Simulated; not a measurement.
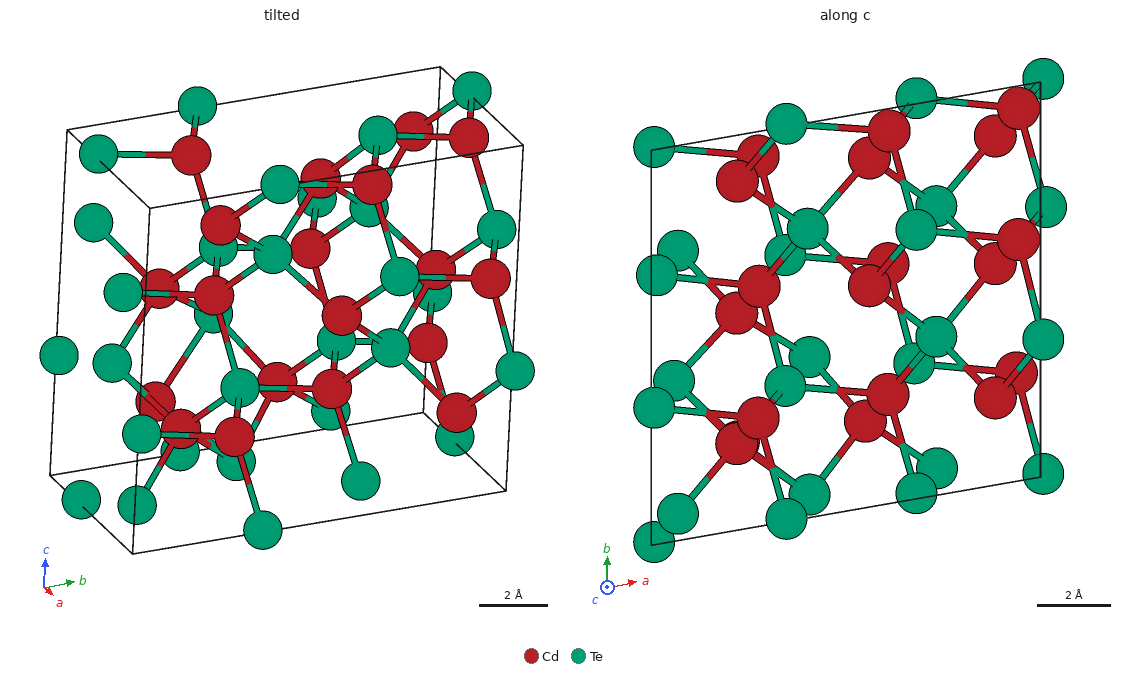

This ball-and-stick model is shown slightly off an axis and along the c axis. The outline marks the simulation cell. Cell: a = 11.152 Å, b = 11.152 Å, c = 11.152 Å, α = 77.96°, β = 77.96°, γ = 77.96°.

- Formula: Cd$_{19}$Te$_{18}$.
- It belongs to space group R3m (No. 160) and has a rhombohedral (trigonal R) lattice.
- Content of the cell: 19 Cd, 18 Te (Z = 1).

The cell started as a structure listed in the Materials Project, repeated into a supercell with a point defect put in. The atoms were relaxed in a fixed cell with the program, DFT PBE, scalar-relativistic, plane waves, PAW.

The PBE relaxation behind this (37 atoms in its input) took 12 min on 4 threads of Intel Xeon 6975P-C (Granite Rapids), with a peak memory of 8 GiB. The host was shared with other jobs. The program was a development build.
